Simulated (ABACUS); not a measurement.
# Band-structure run, with input and output: BeSe (part 2 of 2)

BeSe (F-43m, 2 atoms in the cell); Kohn-Sham DFT of a periodic cell, PBEsol, SPMS ONCV 1.0 PBE, no spin polarisation (ABACUS 3.10.1); cutoff 1210.91 eV, 7×7×7 k-mesh, fermi-dirac of 0.05 eV. The structure derives from an entry of the Crystallography Open Database.

Geometry of the input (Å; fractional positions):
```
0.0000  2.5350  2.5350
2.5350  0.0000  2.5350
2.5350  2.5350  0.0000
Se 0.7500  0.7500  0.7500
Be 0.0000  0.0000  0.0000
```

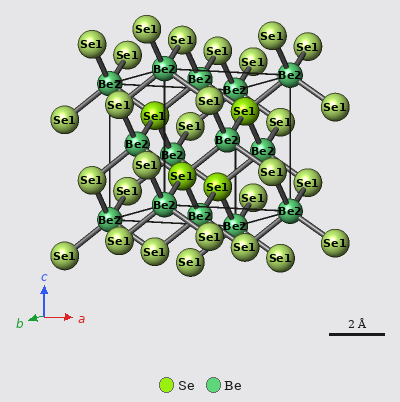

*The structure as given in the input (ball-and-stick view of the cell 4 times as large as that of the calculation, set on its symmetry axes, seen at an oblique angle; neighbours outside the cell are drawn fainter; atoms are numbered from 1 in the order of the input). An atom can appear more than once, as a periodic image.*

What the program printed, continued
```
 -------------------------------------------
                                 init_chg = atomic

 PW ALGORITHM --------------- ION=   1  ELEC=   1--------------------------------
 Notice: Threshold on eigenvalues was too large.
 hsover_error=0.2 > DRHO=0.0340734
 Origin diag ethr = 0.01
 New diag ethr = 0.000170367

 Density error is 0.0343860915244
                          Error Threshold = 0.000170366943854
----------------------------------------------------------
     Energy           Rydberg                 eV
----------------------------------------------------------
 E_KohnSham     -256.2170937392      -3486.0123998527
 E_Harris       -255.4659085265      -3475.7920007068
 E_Fermi        0.7123429306         9.6919227860
----------------------------------------------------------

 PW ALGORITHM --------------- ION=   1  ELEC=   2--------------------------------

 Density error is 0.00267667828814
                          Error Threshold = 0.000171930457622
----------------------------------------------------------
     Energy           Rydberg                 eV
----------------------------------------------------------
 E_KohnSham     -256.2175981731      -3486.0192630287
 E_Harris       -255.9900370993      -3482.9231357813
 E_Fermi        0.7260454903         9.8783556749
----------------------------------------------------------

 PW ALGORITHM --------------- ION=   1  ELEC=   3--------------------------------

 Density error is 2.40600748124e-05
                          Error Threshold = 1.33833914407e-05
----------------------------------------------------------
     Energy           Rydberg                 eV
----------------------------------------------------------
 E_KohnSham     -256.2177904385      -3486.0218789332
 E_Harris       -256.2100823270      -3485.9170046963
 E_Fermi        0.7323163260         9.9636747726
----------------------------------------------------------

 PW ALGORITHM --------------- ION=   1  ELEC=   4--------------------------------

 Density error is 3.91094881528e-07
                          Error Threshold = 1.20300374062e-07
----------------------------------------------------------
     Energy           Rydberg                 eV
----------------------------------------------------------
 E_KohnSham     -256.2177964265      -3486.0219604042
 E_Harris       -256.2157713292      -3485.9944075423
 E_Fermi        0.7326594474         9.9683431787
----------------------------------------------------------

 PW ALGORITHM --------------- ION=   1  ELEC=   5--------------------------------

 Density error is 1.56624130726e-08
                          Error Threshold = 1.95547440764e-09
----------------------------------------------------------
     Energy           Rydberg                 eV
----------------------------------------------------------
 E_KohnSham     -256.2177965111      -3486.0219615548
 E_Harris       -256.2171362754      -3486.0129785882
 E_Fermi        0.7327679664         9.9698196548
----------------------------------------------------------

 PW ALGORITHM --------------- ION=   1  ELEC=   6--------------------------------

 Density error is 1.36543979403e-09
                          Error Threshold = 7.83120653629e-11
----------------------------------------------------------
     Energy           Rydberg                 eV
----------------------------------------------------------
 E_KohnSham     -256.2177965143      -3486.0219615992
 E_KS(sigma->0) -256.2177965143      -3486.0219615991
 E_Harris       -256.2181185071      -3486.0263425364
 E_band         -39.6382992447       -539.3067287573
 E_one_elec     -134.9177076661      -1835.6495853571
 E_Hartree      66.2954590673        901.9959948415
 E_xc           -46.7185243543       -635.6381333700
 E_Ewald        -140.8770235613      -1916.7302377135
 E_entropy(-TS) -0.0000000000        -0.0000000000
 E_descf        0.0000000000         0.0000000000
 E_exx          0.0000000000         0.0000000000
 E_Fermi        0.7327879051         9.9700909343
----------------------------------------------------------

 charge density convergence is achieved
 final etot is -3486.0219616 eV
 EFERMI = 9.9700909343 eV

 STATE ENERGY(eV) AND OCCUPATIONS    NSPIN == 1
 1/5 kpoint (Cartesian) = 0.0000 0.0000 0.0000 (3119 pws)
       1       -90.6961     0.00583090
       2       -38.2092     0.00583090
       3       -38.2092     0.00583090
       4       -38.2092     0.00583090
       5       -38.1980     0.00583090
       6       -38.1980     0.00583090
       7       -5.64157     0.00583090
       8        8.45530     0.00583090
       9        8.45530     0.00583090
      10        8.45530     0.00583090
      11        13.0367    1.34651e-29
      12        13.4723    2.21779e-33
      13        13.4723    2.21779e-33
      14        13.4723    2.21779e-33
      15        20.6917        0.00000
      16        21.1994        0.00000
      17        21.1994        0.00000
      18        23.1284        0.00000
      19        23.1284        0.00000
      20        23.1284        0.00000

 2/5 kpoint (Cartesian) = 0.028177 0.028177 0.028177 (3125 pws)
       1       -90.6961      0.0466472
       2       -38.2091      0.0466472
       3       -38.2090      0.0466472
       4       -38.2090      0.0466472
       5       -38.1980      0.0466472
       6       -38.1980      0.0466472
       7       -5.42872      0.0466472
       8        6.76675      0.0466472
       9        8.16952      0.0466472
      10        8.16952      0.0466472
      11        13.1140    2.29530e-29
      12        13.9352    1.69209e-36
      13        13.9352    1.69209e-36
      14        15.1186    8.89610e-47
      15        20.0283        0.00000
      16        20.0283        0.00000
      17        20.7843        0.00000
      18        22.9204        0.00000
      19        25.4419        0.00000
      20        25.4419        0.00000

 3/5 kpoint (Cartesian) = 0.056354 0.056354 0.056354 (3104 pws)
       1       -90.6961      0.0466472
       2       -38.2088      0.0466472
       3       -38.2086      0.0466472
       4       -38.2086      0.0466472
       5       -38.1979      0.0466472
       6       -38.1979      0.0466472
       7       -4.86732      0.0466472
       8        4.31049      0.0466472
       9        7.67040      0.0466472
      10        7.67040      0.0466472
      11        13.0107    1.81285e-28
      12        14.4802    3.12429e-41
      13        14.4802    3.12429e-41
      14        17.5488    6.93958e-68
      15        20.0578        0.00000
      16        20.0578        0.00000
      17        20.5895        0.00000
      18        24.0154        0.00000
      19        28.9233        0.00000
      20        28.9233        0.00000

 4/5 kpoint (Cartesian) = 0.084531 0.084531 0.084531 (3121 pws)
       1       -90.6961      0.0466472
       2       -38.2085      0.0466472
       3       -38.2083      0.0466472
       4       -38.2083      0.0466472
       5       -38.1979      0.0466472
       6       -38.1979      0.0466472
       7       -4.28254      0.0466472
       8        2.67529      0.0466472
       9        7.35515      0.0466472
      10        7.35515      0.0466472
      11        12.9272    9.63683e-28
      12        14.4542    5.25641e-41
      13        14.4542    5.25641e-41
      14        18.4190    1.91613e-75
      15        21.6906        0.00000
      16        22.1288        0.00000
      17        22.1288        0.00000
      18        24.1684        0.00000
      19        26.1821        0.00000
      20        26.1821        0.00000

 5/5 kpoint (Cartesian) = 0.0000 0.0000 0.056354 (3123 pws)
       1       -90.6961      0.0349854
       2       -38.2093      0.0349854
       3       -38.2088      0.0349854
       4       -38.2088      0.0349854
       5       -38.1981      0.0349854
       6       -38.1979      0.0349854
       7       -5.35774      0.0349854
       8        7.04293      0.0349854
       9        7.63821      0.0349854
      10        7.63821      0.0349854
      11        12.8234    5.76215e-27
      12        14.6310    1.14791e-42
      13        14.7630    8.18819e-44
      14        14.7630    8.18819e-44
      15        18.3279    8.89106e-75
      16        21.6439        0.00000
      17        21.6686        0.00000
      18        23.9870        0.00000
      19        23.9870        0.00000
      20        25.2823        0.00000

------------------------------------------------------------------------------------------
 TOTAL-FORCE (eV/Angstrom)
------------------------------------------------------------------------------------------
                       Se1         0.0000000000         0.0000000000         0.0000000000
                       Be1         0.0000000000         0.0000000000         0.0000000000
------------------------------------------------------------------------------------------

----------------------------------------------------------------
 TOTAL-STRESS (KBAR)
----------------------------------------------------------------
        22.9443533289        -0.0000000000         0.0000000000
        -0.0000000000        22.9443533289         0.0000000000
        -0.0000000000         0.0000000000        22.9443533289
----------------------------------------------------------------
 TOTAL-PRESSURE: 22.944353 KBAR

 --------------------------------------------
 !FINAL_ETOT_IS -3486.0219615991545652 eV
 --------------------------------------------
```

Standard output
```
ABACUS
v3.10.1

               Atomic-orbital Based Ab-initio Computation at UStc

 dft_functional readin is: pbesol
 dft_functional in pseudopot file is: PBE
 Please make sure this is what you need
 dft_functional readin is: pbesol
 dft_functional in pseudopot file is: PBE
 Please make sure this is what you need

%%%%%%%%%%%%%%%%%%%%%%%%%%%%%%%%%%%%%%%%%%%%%%%%%%%%%%%%%%%%%%%%%%%%%%%%%%%%%%%%%%%%%%%%%%%%%%%%%%%%%%%%%
 Warning: the number of valence electrons in pseudopotential > 6 for Se: [Ar] 3d10 4s2 4p4
 Warning: the number of valence electrons in pseudopotential > 2 for Be: [He] 2s2
 Pseudopotentials with additional electrons can yield (more) accurate outcomes, but may be less efficient.
 If you're confident that your chosen pseudopotential is appropriate, you can safely ignore this warning.
%%%%%%%%%%%%%%%%%%%%%%%%%%%%%%%%%%%%%%%%%%%%%%%%%%%%%%%%%%%%%%%%%%%%%%%%%%%%%%%%%%%%%%%%%%%%%%%%%%%%%%%%%

 UNIFORM GRID DIM        : 45 * 45 * 45
 UNIFORM GRID DIM(BIG)   : 45 * 45 * 45
 ---------------------------------------------------------
 Self-consistent calculations for electrons
 ---------------------------------------------------------
 SPIN    KPOINTS         PROCESSORS  THREADS
 1       20              4           4
 ---------------------------------------------------------
 Use plane wave basis
 ---------------------------------------------------------
 ELEMENT NATOM       XC
 Se      1
 Be      1
 ---------------------------------------------------------
 Initial plane wave basis and FFT box
 ---------------------------------------------------------
 -------------------------------------------
 SELF-CONSISTENT :
 -------------------------------------------
 START CHARGE      : atomic
 ITER       ETOT/eV          EDIFF/eV         DRHO
 DA1     -3.48601240e+03   0.00000000e+00   3.4386e-02
 DA2     -3.48601926e+03  -6.86317601e-03   2.6767e-03
 DA3     -3.48602188e+03  -2.61590449e-03   2.4060e-05
 DA4     -3.48602196e+03  -8.14710024e-05   3.9109e-07
 DA5     -3.48602196e+03  -1.15067319e-06   1.5662e-08
 DA6     -3.48602196e+03  -4.43185921e-08   1.3654e-09
----------------------------------------------------------------
 TOTAL-STRESS (KBAR)
----------------------------------------------------------------
        22.9443533289        -0.0000000000         0.0000000000
        -0.0000000000        22.9443533289         0.0000000000
        -0.0000000000         0.0000000000        22.9443533289
----------------------------------------------------------------
 TOTAL-PRESSURE: 22.944353 KBAR
```

Key numbers

```csv
quantity,value
outcome,converged
space group (tolerance 0.01 Å),F-43m (216)
electrons treated,20
free energy,−3486.0220 eV
Fermi energy,9.970 eV
gap on the k-point mesh,2.57 eV
pressure,2.29 GPa
largest force (length of the vector),under 0.001 eV/Å
hardware,"4 threads of AMD EPYC (Zen 5), 32 GiB of memory available, shared host"
```
